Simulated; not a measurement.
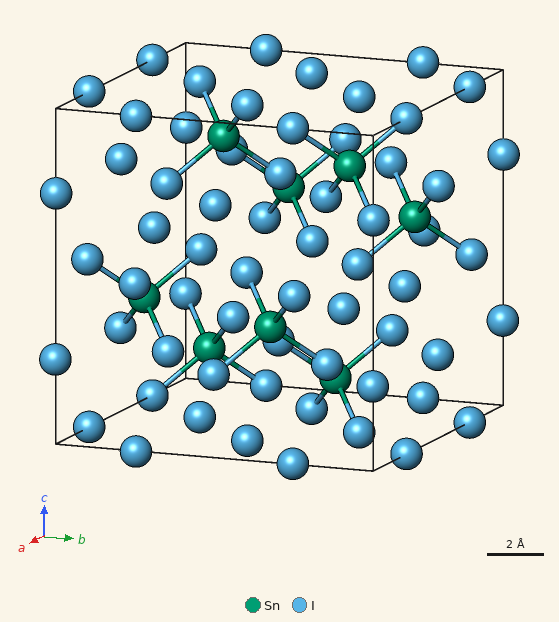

*The structure (ball-and-stick view of the cell of the calculation, seen slightly off an axis; bonded neighbours outside the cell are drawn too).*

Near neighbours in the crystal (not all of them lie inside the picture): Sn has 4 I at 2.70 Å; I has 1 Sn at 2.70 Å.

**Field-gradient calculation, with input and output: SnI₄ (part 1 of 3)**

- system: SnI₄ (Pa-3, 40 atoms in the cell)
- method: DFT, PBE, plane waves, PAW, no spin polarisation

The structure derives from an entry of the Crystallography Open Database.

**Input**
```yaml
crystal:
  lattice:
    - [12.26, 0.0, 0.0]
    - [0.0, 12.26, 0.0]
    - [0.0, 0.0, 12.26]
  atoms:
    - { symbol: Sn, position: [0.125, 0.125, 0.125] }
    - { symbol: Sn, position: [0.375, 0.875, 0.625] }
    - { symbol: Sn, position: [0.625, 0.375, 0.875] }
    - { symbol: Sn, position: [0.875, 0.625, 0.375] }
    - { symbol: Sn, position: [0.875, 0.875, 0.875] }
    - { symbol: Sn, position: [0.625, 0.125, 0.375] }
    - { symbol: Sn, position: [0.375, 0.625, 0.125] }
    - { symbol: Sn, position: [0.125, 0.375, 0.625] }
    - { symbol: I, position: [0.252, 0.252, 0.252] }
    - { symbol: I, position: [0.248, 0.748, 0.752] }
    - { symbol: I, position: [0.752, 0.248, 0.748] }
    - { symbol: I, position: [0.748, 0.752, 0.248] }
    - { symbol: I, position: [0.748, 0.748, 0.748] }
    - { symbol: I, position: [0.752, 0.252, 0.248] }
    - { symbol: I, position: [0.248, 0.752, 0.252] }
    - { symbol: I, position: [0.252, 0.248, 0.752] }
    - { symbol: I, position: [0.998, 0.998, 0.252] }
    - { symbol: I, position: [0.502, 0.002, 0.752] }
    - { symbol: I, position: [0.498, 0.502, 0.748] }
    - { symbol: I, position: [0.002, 0.498, 0.248] }
    - { symbol: I, position: [0.252, 0.998, 0.998] }
    - { symbol: I, position: [0.752, 0.502, 0.002] }
    - { symbol: I, position: [0.748, 0.498, 0.502] }
    - { symbol: I, position: [0.248, 0.002, 0.498] }
    - { symbol: I, position: [0.998, 0.252, 0.998] }
    - { symbol: I, position: [0.002, 0.752, 0.502] }
    - { symbol: I, position: [0.502, 0.748, 0.498] }
    - { symbol: I, position: [0.498, 0.248, 0.002] }
    - { symbol: I, position: [0.002, 0.002, 0.748] }
    - { symbol: I, position: [0.498, 0.998, 0.248] }
    - { symbol: I, position: [0.502, 0.498, 0.252] }
    - { symbol: I, position: [0.998, 0.502, 0.752] }
    - { symbol: I, position: [0.748, 0.002, 0.002] }
    - { symbol: I, position: [0.248, 0.498, 0.998] }
    - { symbol: I, position: [0.252, 0.502, 0.498] }
    - { symbol: I, position: [0.752, 0.998, 0.502] }
    - { symbol: I, position: [0.002, 0.748, 0.002] }
    - { symbol: I, position: [0.998, 0.248, 0.498] }
    - { symbol: I, position: [0.498, 0.252, 0.502] }
    - { symbol: I, position: [0.502, 0.752, 0.998] }
kpoints:
  mp_grid: { grid: [3, 3, 3], shift: [0.5, 0.5, 0.5] }
scf:
  occupations: { method: fermi_dirac, width: 0.02 }
hamiltonian:
  xc: pbe
  pseudopotentials: { kind: paw }
output:
  forces: true
  stress: true
  populations: true
  efg:
    quadrupole_moments_barn: { Sn: -0.132, I: -0.68822 }
    contact_densities: true
```

Launch command:
```bash
dft run input.yaml --threads 4 --pin off --max-ram 8192MiB --backend cpu --events-out ev --progress --plain --runs-dir out
```

**Log**
```
Sn, I: output.efg is read without spin–orbit coupling, which moves field gradients at and beside such atoms by some per cent and up to a factor of two; PAW files take it under magnetization.noncollinear and magnetization.spin_orbit
Engine: dft, aarch64-unknown-linux-gnu
Pseudopotentials: kind: paw
Pseudopotential: Sn, paw, valence charge 14, recommended cutoff 420 eV (normal), Sn.paw
Pseudopotential: I, paw, valence charge 17, recommended cutoff 420 eV (normal), I.paw
Functional definition: PBE
  parameter kappa = 0.804
  parameter beta = 0.06672455060314922
  exchange = pbe_x(kappa = kappa, mu = beta*pi^2/3)
  correlation = pbe_c(beta = beta)
Crystal: 40 atoms, lattice volume = 1842.771 Å³
Basis set: ecut = 420 eV, 36041 PW (Γ), exchange–correlation on 180×180×180 points (8 copies of the dense FFT grid, shifted against one another)
Bands: 394, of which v1, the nominal top of the filled ones, is band 328 counted from 1 (327 counted from 0)
Symmetry: 24 space group operations
Space group: Pa-3 (ITA 205), of the structure as read, at distance tolerance 1.2e-4 Å
k-points: 4 of 27
Non-local potential: Sn, projectors of the file, l = 0: 2, l = 1: 2, l = 2: 2, l = 3: 2
Non-local potential: I, projectors of the file, l = 0: 2, l = 1: 2, l = 2: 2, l = 3: 2
PAW form: soft (Blöchl's): semilocal exchange-correlation on the pseudo side does not see the compensation charge
PAW one-centre angular grid: Sn, 590 points (default); XC on 64 Gauss nodes
PAW one-centre angular grid: I, 590 points (default); XC on 64 Gauss nodes
Initial density: superposition of atomic densities (neutral atoms: chi_scale 0, normalization atom), corrected by the library's trained network
Initial wavefunctions: pseudopotential atomic-orbital guess
Functional: x = pbe(κ = 0.804, μ = 0.2195149727645171), c = pbe(β = 0.06672455060314922)
SCF iter   1: F=—  HF=-288620.640735 eV  |F-HF|=—  |Δ(HF+E_count)|=         —  Δρ=6.98e-4  dr2=8.68e-3  ethr=1.77e-3  ⟨swp⟩=7.0  Hψ=6404  notcnv=0  defer=129
preconditioner: auto → Resta (q_TF=auto, 2.297 Å⁻¹)  ε∞=3.1  [insulator: Δε(μ)=1.872 eV  Ē_g=9.655 eV  σ=0.020 eV  W_gap=1.00  n_scr=388 (ndim 8)  ℏωp=13.8 eV  f_vac=0.143  D(μ)=0.00/eV (n_scr^D=0)  ε∞_Penn≈3.1]
SCF iter   2: F=—  HF=-288620.626295 eV  |F-HF|=—  |Δ(HF+E_count)|=   1.44e-2  Δρ=4.06e-4  dr2=2.35e-3  ethr=1.32e-6  ⟨swp⟩=3.0  Hψ=3832  notcnv=0  defer=232
SCF iter   3: F=—  HF=-288620.628013 eV  |F-HF|=—  |Δ(HF+E_count)|=   1.72e-3  Δρ=1.91e-4  dr2=4.71e-4  ethr=3.58e-7  ⟨swp⟩=2.0  Hψ=2016  notcnv=0  defer=232
SCF iter   4: F=—  HF=-288620.629242 eV  |F-HF|=—  |Δ(HF+E_count)|=   1.23e-3  Δρ=4.91e-5  dr2=4.94e-5  ethr=7.18e-8  ⟨swp⟩=2.0  Hψ=2016  notcnv=0  defer=232
SCF iter   5: F=—  HF=-288620.630333 eV  |F-HF|=—  |Δ(HF+E_count)|=   1.09e-3  Δρ=1.95e-5  dr2=1.15e-5  ethr=7.53e-9  ⟨swp⟩=2.0  Hψ=2016  notcnv=0  defer=232
SCF iter   6: F=—  HF=-288620.630335 eV  |F-HF|=—  |Δ(HF+E_count)|=   2.22e-6  Δρ=5.22e-6  dr2=5.37e-7  ethr=1.76e-9  ⟨swp⟩=3.0  Hψ=2656  notcnv=0  defer=232
SCF iter   7: F=-288620.630336 eV  HF=-288620.630336 eV  |F-HF|=4.98e-8  |Δ(HF+E_count)|=   8.10e-7  Δρ=1.07e-6  dr2=2.95e-8  ethr=1.52e-11  ⟨swp⟩=18.0  Hψ=10121  notcnv=0
SCF 1 converged in 7 iterations: F = -288620.630336 eV  dr2 = 2.95e-8
  greatest PAW one-centre occupation: 0.999 electrons in one spin orbital (limit 2), on the I atom at site 13 (counted from 0), in its partial waves of l = 2
SCF converged after 7 iterations
Free energy (F): -288620.630336 eV
Harris-Foulkes:  -288620.630336 eV  (|F-HF|=4.98e-8)
Internal energy: -288620.630336 eV  (E = F + TS)
E sigma→0 (E₀):  -288620.630336 eV
Fermi energy:    4.340052 eV
--- Per-component energies (eV) ---
  E_band       = -14511.534929
  E_kinetic    = 7517.292494
  E_local      = -81239.056889  (includes V_loc(G=0)·N_el)
  E_nonlocal   = -3165.193280
  E_hartree    = 41707.796206
  E_xc         = -7130.843756
  E_vxc        = -4846.984366  (∫ρ·V_xc dr)
  E_paw        = -187226.630917  (= ΣΔE_a)
  E_vpaw       = -16193.202551  (= ΣTr[D̂ρ^β])
  E_aug_tail   = -0.000400  (compensation charges beyond the density's cutoff)
  E_ewald      = -59083.993793
  E_smearing   = -0.000000  (= −TS)
  E_closure    = -0.000000  (closes the sum)
  Σ components = -288620.630336   (vs F -288620.630336, Δ=0.00e0)
--- Forces (eV/Å), atoms counted from 1 ---
  atom   1  Sn     0.00645986     0.00645986     0.00645986
  atom   2  Sn    -0.00645986    -0.00645986     0.00645986
  atom   3  Sn     0.00645986    -0.00645986    -0.00645986
  atom   4  Sn    -0.00645986     0.00645986    -0.00645986
  atom   5  Sn    -0.00645986    -0.00645986    -0.00645986
  atom   6  Sn     0.00645986     0.00645986    -0.00645986
  atom   7  Sn    -0.00645986     0.00645986     0.00645986
  atom   8  Sn     0.00645986    -0.00645986     0.00645986
  atom   9  I      0.05589123     0.05589123     0.05589123
  atom  10  I     -0.05589123    -0.05589123     0.05589123
  atom  11  I      0.05589123    -0.05589123    -0.05589123
  atom  12  I     -0.05589123     0.05589123    -0.05589123
  atom  13  I     -0.05589123    -0.05589123    -0.05589123
  atom  14  I      0.05589123     0.05589123    -0.05589123
  atom  15  I     -0.05589123     0.05589123     0.05589123
  atom  16  I      0.05589123    -0.05589123     0.05589123
  atom  17  I      0.00083213    -0.05449567     0.12052946
  atom  18  I     -0.00083213     0.05449567     0.12052946
  atom  19  I      0.00083213     0.05449567    -0.12052946
  atom  20  I     -0.00083213    -0.05449567    -0.12052946
  atom  21  I      0.12052946     0.00083213    -0.05449567
  atom  22  I      0.12052946    -0.00083213     0.05449567
  atom  23  I     -0.12052946     0.00083213     0.05449567
  atom  24  I     -0.12052946    -0.00083213    -0.05449567
  atom  25  I     -0.05449567     0.12052946     0.00083213
  atom  26  I      0.05449567     0.12052946    -0.00083213
  atom  27  I      0.05449567    -0.12052946     0.00083213
  atom  28  I     -0.05449567    -0.12052946    -0.00083213
  atom  29  I     -0.00083213     0.05449567    -0.12052946
  atom  30  I      0.00083213    -0.05449567    -0.12052946
  atom  31  I     -0.00083213    -0.05449567     0.12052946
  atom  32  I      0.00083213     0.05449567     0.12052946
  atom  33  I     -0.12052946    -0.00083213     0.05449567
  atom  34  I     -0.12052946     0.00083213    -0.05449567
  atom  35  I      0.12052946    -0.00083213    -0.05449567
  atom  36  I      0.12052946     0.00083213     0.05449567
  atom  37  I      0.05449567    -0.12052946    -0.00083213
  atom  38  I     -0.05449567    -0.12052946     0.00083213
  atom  39  I     -0.05449567     0.12052946    -0.00083213
  atom  40  I      0.05449567     0.12052946     0.00083213
  max |Σ_I F_I| component: 1.39e-16 eV/Å
--- Stress (GPa, compression-positive) ---
        1.045868      -0.000000       0.000000
       -0.000000       1.045868       0.000000
        0.000000       0.000000       1.045868
  P = ⅓ Tr σ = 1.0459 GPa (10.459 kbar)
--- PAW observables at the nuclei: V_zz in 10²¹ V/m², potentials from the cell's mean, atoms counted from 1 ---
  atom   1  Sn V_zz =    -0.007326   η = 0.0000   by run symmetry: allowed   C_q = +0.0234 MHz
            electrostatic potential = -8165.946728 V   contact ρ = 1236344.223211 e/Å³
  atom   2  Sn V_zz =    -0.007326   η = 0.0000   by run symmetry: allowed   C_q = +0.0234 MHz
            electrostatic potential = -8165.946728 V   contact ρ = 1236344.223211 e/Å³
  atom   3  Sn V_zz =    -0.007326   η = 0.0000   by run symmetry: allowed   C_q = +0.0234 MHz
            electrostatic potential = -8165.946728 V   contact ρ = 1236344.223211 e/Å³
  atom   4  Sn V_zz =    -0.007326   η = 0.0000   by run symmetry: allowed   C_q = +0.0234 MHz
            electrostatic potential = -8165.946728 V   contact ρ = 1236344.223211 e/Å³
  atom   5  Sn V_zz =    -0.007326   η = 0.0000   by run symmetry: allowed   C_q = +0.0234 MHz
            electrostatic potential = -8165.946728 V   contact ρ = 1236344.223211 e/Å³
  atom   6  Sn V_zz =    -0.007326   η = 0.0000   by run symmetry: allowed   C_q = +0.0234 MHz
            electrostatic potential = -8165.946728 V   contact ρ = 1236344.223211 e/Å³
  atom   7  Sn V_zz =    -0.007326   η = 0.0000   by run symmetry: allowed   C_q = +0.0234 MHz
            electrostatic potential = -8165.946728 V   contact ρ = 1236344.223211 e/Å³
  atom   8  Sn V_zz =    -0.007326   η = 0.0000   by run symmetry: allowed   C_q = +0.0234 MHz
            electrostatic potential = -8165.946728 V   contact ρ = 1236344.223211 e/Å³
  atom   9  I  V_zz =   +85.340598   η = 0.0000   by run symmetry: allowed   C_q = -1420.1602 MHz
            electrostatic potential = -8885.382559 V   contact ρ = 1603942.348772 e/Å³
  atom  10  I  V_zz =   +85.340598   η = 0.0000   by run symmetry: allowed   C_q = -1420.1602 MHz
            electrostatic potential = -8885.382559 V   contact ρ = 1603942.348772 e/Å³
  atom  11  I  V_zz =   +85.340598   η = 0.0000   by run symmetry: allowed   C_q = -1420.1602 MHz
            electrostatic potential = -8885.382559 V   contact ρ = 1603942.348772 e/Å³
  atom  12  I  V_zz =   +85.340598   η = 0.0000   by run symmetry: allowed   C_q = -1420.1602 MHz
            electrostatic potential = -8885.382559 V   contact ρ = 1603942.348772 e/Å³
  atom  13  I  V_zz =   +85.340598   η = 0.0000   by run symmetry: allowed   C_q = -1420.1602 MHz
            electrostatic potential = -8885.382559 V   contact ρ = 1603942.348772 e/Å³
  atom  14  I  V_zz =   +85.340598   η = 0.0000   by run symmetry: allowed   C_q = -1420.1602 MHz
            electrostatic potential = -8885.382559 V   contact ρ = 1603942.348772 e/Å³
  atom  15  I  V_zz =   +85.340598   η = 0.0000   by run symmetry: allowed   C_q = -1420.1602 MHz
            electrostatic potential = -8885.382559 V   contact ρ = 1603942.348772 e/Å³
  atom  16  I  V_zz =   +85.340598   η = 0.0000   by run symmetry: allowed   C_q = -1420.1602 MHz
            electrostatic potential = -8885.382559 V   contact ρ = 1603942.348772 e/Å³
  atom  17  I  V_zz =   +85.169998   η = 0.0006   by run symmetry: allowed   C_q = -1417.3212 MHz
            electrostatic potential = -8885.381708 V   contact ρ = 1603942.266538 e/Å³
  atom  18  I  V_zz =   +85.169998   η = 0.0006   by run symmetry: allowed   C_q = -1417.3212 MHz
            electrostatic potential = -8885.381708 V   contact ρ = 1603942.266538 e/Å³
  atom  19  I  V_zz =   +85.169998   η = 0.0006   by run symmetry: allowed   C_q = -1417.3212 MHz
            electrostatic potential = -8885.381708 V   contact ρ = 1603942.266538 e/Å³
  atom  20  I  V_zz =   +85.169998   η = 0.0006   by run symmetry: allowed   C_q = -1417.3212 MHz
            electrostatic potential = -8885.381708 V   contact ρ = 1603942.266538 e/Å³
  atom  21  I  V_zz =   +85.169998   η = 0.0006   by run symmetry: allowed   C_q = -1417.3212 MHz
            electrostatic potential = -8885.381708 V   contact ρ = 1603942.266538 e/Å³
  atom  22  I  V_zz =   +85.169998   η = 0.0006   by run symmetry: allowed   C_q = -1417.3212 MHz
            electrostatic potential = -8885.381708 V   contact ρ = 1603942.266538 e/Å³
  atom  23  I  V_zz =   +85.169998   η = 0.0006   by run symmetry: allowed   C_q = -1417.3212 MHz
            electrostatic potential = -8885.381708 V   contact ρ = 1603942.266538 e/Å³
  atom  24  I  V_zz =   +85.169998   η = 0.0006   by run symmetry: allowed   C_q = -1417.3212 MHz
            electrostatic potential = -8885.381708 V   contact ρ = 1603942.266538 e/Å³
  atom  25  I  V_zz =   +85.169998   η = 0.0006   by run symmetry: allowed   C_q = -1417.3212 MHz
            electrostatic potential = -8885.381708 V   contact ρ = 1603942.266538 e/Å³
  atom  26  I  V_zz =   +85.169998   η = 0.0006   by run symmetry: allowed   C_q = -1417.3212 MHz
            electrostatic potential = -8885.381708 V   contact ρ = 1603942.266538 e/Å³
  atom  27  I  V_zz =   +85.169998   η = 0.0006   by run symmetry: allowed   C_q = -1417.3212 MHz
            electrostatic potential = -8885.381708 V   contact ρ = 1603942.266538 e/Å³
  atom  28  I  V_zz =   +85.169998   η = 0.0006   by run symmetry: allowed   C_q = -1417.3212 MHz
            electrostatic potential = -8885.381708 V   contact ρ = 1603942.266538 e/Å³
  atom  29  I  V_zz =   +85.169998   η = 0.0006   by run symmetry: allowed   C_q = -1417.3212 MHz
            electrostatic potential = -8885.381708 V   contact ρ = 1603942.266538 e/Å³
  atom  30  I  V_zz =   +85.169998   η = 0.0006   by run symmetry: allowed   C_q = -1417.3212 MHz
            electrostatic potential = -8885.381708 V   contact ρ = 1603942.266538 e/Å³
  atom  31  I  V_zz =   +85.169998   η = 0.0006   by run symmetry: allowed   C_q = -1417.3212 MHz
            electrostatic potential = -8885.381708 V   contact ρ = 1603942.266538 e/Å³
  atom  32  I  V_zz =   +85.169998   η = 0.0006   by run symmetry: allowed   C_q = -1417.3212 MHz
            electrostatic potential = -8885.381708 V   contact ρ = 1603942.266538 e/Å³
  atom  33  I  V_zz =   +85.169998   η = 0.0006   by run symmetry: allowed   C_q = -1417.3212 MHz
            electrostatic potential = -8885.381708 V   contact ρ = 1603942.266538 e/Å³
  atom  34  I  V_zz =   +85.169998   η = 0.0006   by run symmetry: allowed   C_q = -1417.3212 MHz
            electrostatic potential = -8885.381708 V   contact ρ = 1603942.266538 e/Å³
  atom  35  I  V_zz =   +85.169998   η = 0.0006   by run symmetry: allowed   C_q = -1417.3212 MHz
            electrostatic potential = -8885.381708 V   contact ρ = 1603942.266538 e/Å³
  atom  36  I  V_zz =   +85.169998   η = 0.0006   by run symmetry: allowed   C_q = -1417.3212 MHz
            electrostatic potential = -8885.381708 V   contact ρ = 1603942.266538 e/Å³
  atom  37  I  V_zz =   +85.169998   η = 0.0006   by run symmetry: allowed   C_q = -1417.3212 MHz
            electrostatic potential = -8885.381708 V   contact ρ = 1603942.266538 e/Å³
  atom  38  I  V_zz =   +85.169998   η = 0.0006   by run symmetry: allowed   C_q = -1417.3212 MHz
            electrostatic potential = -8885.381708 V   contact ρ = 1603942.266538 e/Å³
  atom  39  I  V_zz =   +85.169998   η = 0.0006   by run symmetry: allowed   C_q = -1417.3212 MHz
            electrostatic potential = -8885.381708 V   contact ρ = 1603942.266538 e/Å³
  atom  40  I  V_zz =   +85.169998   η = 0.0006   by run symmetry: allowed   C_q = -1417.3212 MHz
            electrostatic potential = -8885.381708 V   contact ρ = 1603942.266538 e/Å³
--- Band table (eV) ---
```

Cost: the run behind this (40 atoms in its input) took 2.2 min (wall time) on 4 threads of Arm Neoverse V1, with a peak memory of 5.9 GiB. The host was shared with other jobs. The program was a development build.
